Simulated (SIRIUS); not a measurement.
## KI: 7 runs along one coordinate

System: KI (Fm-3m, 2 atoms in the cell).
Method: Kohn-Sham DFT of a periodic cell, PBEsol, dojo-sr-pbesol-0.4.1-standard, no spin polarisation (SIRIUS 7.10.0).

The 7 runs differ only in the geometry, by an even scaling of the cell at fixed fractional positions. The structure derives from an entry of the Crystallography Open Database.

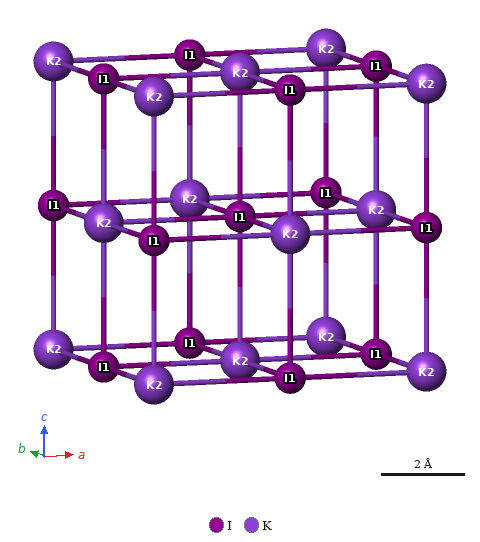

Figure 1. The structure of run 4 (ball-and-stick view of the cell 4 times as large as that of the calculation, set on its symmetry axes, seen slightly off an axis; atoms are numbered from 1 in the order of the input).

**Input of run 4**
```
{
  "control": {
    "processing_unit": "cpu",
    "verbosity": 2,
    "num_bands_to_print": 15,
    "print_forces": true,
    "print_stress": true
  },
  "parameters": {
    "electronic_structure_method": "pseudopotential",
    "xc_functionals": ["XC_GGA_X_PBE_SOL", "XC_GGA_C_PBE_SOL"],
    "gk_cutoff": 8.7,
    "pw_cutoff": 17.4,
    "ngridk": [7, 7, 7],
    "shiftk": [0, 0, 0],
    "smearing": "fermi_dirac",
    "smearing_width": 0.0018374661,
    "num_bands": 15,
    "num_mag_dims": 0,
    "num_dft_iter": 100,
    "energy_tol": 1e-08,
    "density_tol": 1e-06
  },
  "iterative_solver": {
    "type": "davidson",
    "min_tolerance": 1e-09,
    "tolerance_scale": [0.1, 0.25]
  },
  "mixer": {
    "type": "anderson",
    "beta": 0.7,
    "max_history": 8
  },
  "settings": {
    "tol_ne": 1e-10,
    "pseudo_grid_cutoff": 6.5
  },
  "unit_cell": {
    "lattice_vectors": [
      [0.0, 0.707106781187, 0.707106781187],
      [0.707106781187, 0.0, 0.707106781187],
      [0.707106781187, 0.707106781187, 0.0]
    ],
    "lattice_vectors_scale": 9.4412575124,
    "atom_coordinate_units": "lattice",
    "atom_types": ["I", "K"],
    "atom_files": {
      "I": "I.json",
      "K": "K.json"
    },
    "atoms": {
      "I": [
        [0.5, 0.5, 0.5]
      ],
      "K": [
        [0.0, 0.0, 0.0]
      ]
    }
  }
}
```

Command:
```bash
upf_to_json I.upf
upf_to_json K.upf
OMP_NUM_THREADS=1 sirius.scf --input=sirius.json --output=out.json --task=0
```

Lattice vectors (Å) and fractional positions of run 4:
```
   0.000000    3.532775    3.532775
   3.532775    0.000000    3.532775
   3.532775    3.532775    0.000000
I   0.500000  0.500000  0.500000
K   0.000000  0.000000  0.000000
```

Run 3 has the same physical settings and fractional positions; its lattice vectors (Å) are:
```
   0.000000    3.509064    3.509064
   3.509064    0.000000    3.509064
   3.509064    3.509064    0.000000
```

**Results, with one run withheld**

| run | volume per atom (Å³) | free energy per atom, from the lowest run given (meV) | pressure (GPa) | gap on the mesh (eV) |
| --- | --- | --- | --- | --- |
| 1 | 41.445 | 1.87 | 0.49 | 3.95 |
| 2 | 42.327 | 0.00 | 0.20 | 3.90 |
| 3 | 43.209 | ? | ? | ? |
| 4 | 44.091 | 0.62 | −0.29 | 3.82 |
| 5 | 44.973 | 2.78 | −0.49 | 3.77 |
| 6 | 45.854 | 5.98 | −0.67 | 3.74 |
| 7 | 46.736 | 10.10 | −0.83 | 3.70 |

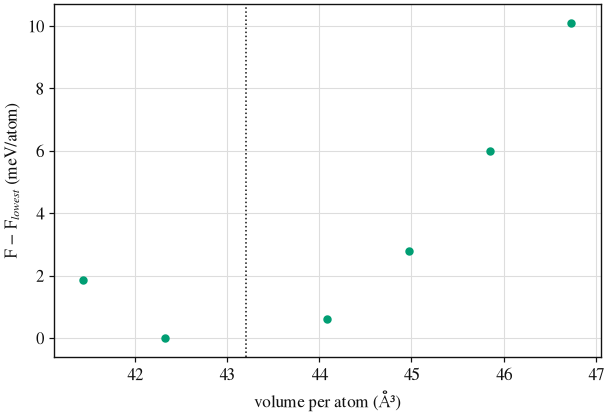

Figure 2. Free energy per atom of the runs given; the dotted line marks run 3.

What should run 3 give?

A cubic polynomial in V^(−2/3) (the Birch–Murnaghan form), fitted to the 6 runs given, misses them by under 0.01 meV per atom. With x = V^(−2/3) − 0.08003 Å⁻², it reads F = 0.76684 − 1593.8 x + 5.3866e+05 x² + 3.553e+06 x³ (meV per atom). At run 3 it gives −0.36 meV per atom, and the run itself gives −0.36. The slope of the fit gives a pressure −dF/dV of −0.06 GPa there, and the run prints −0.06 GPa. The fit has its minimum at 42.989 Å³ per atom, where V d²F/dV² gives 12.2 GPa: the bulk modulus at this level, since symmetry fixes the shape and the positions. The gap on the mesh goes, without turning, from 3.95 eV in run 1 to 3.70 eV in run 7; run 3 has 3.86 eV. These are gaps of this functional on this mesh, which can miss the band edges; they aren't the measured gap.

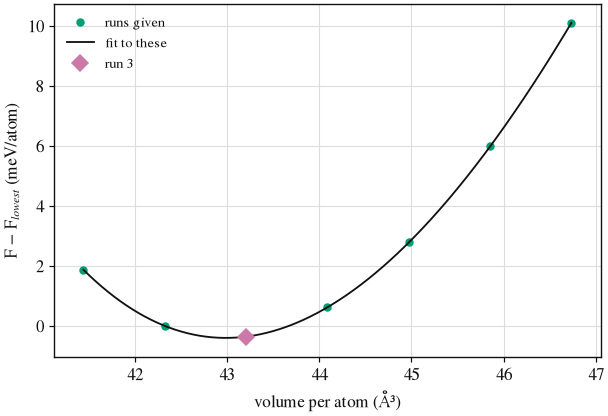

Figure 3. The fit and the withheld run.

**Some lines of the output (run 3)**
```
[...]
[find] band gap (eV)                  :       3.85813788
[find] Efermi                         :       0.12783366
[find] Total energy                   :     -43.05615323 (Ha),     -86.11230646 (Ry)
[find] Free energy (E-TS)             :     -43.05615323 (Ha),     -86.11230646 (Ry)
[find] band gap (eV)                  :       3.85814665
[find] Efermi                         :       0.12783556
[find] Total energy                   :     -43.05615324 (Ha),     -86.11230648 (Ry)
[find] Free energy (E-TS)             :     -43.05615324 (Ha),     -86.11230648 (Ry)
[find] band gap (eV)                  :       3.85817017
[find] Efermi                         :       0.12784127
[find] Total energy                   :     -43.05615324 (Ha),     -86.11230649 (Ry)
[find] Free energy (E-TS)             :     -43.05615324 (Ha),     -86.11230649 (Ry)
[find] band gap (eV)                  :       3.85814912
[find] Efermi                         :       0.12783985
```

Cost: 7 timed runs behind this (PBEsol single point; inputs of 2 atoms) needed 58 to 73 s of wall time each (median 67 s), on one thread of Arm Neoverse V1. The hosts were shared with other jobs.
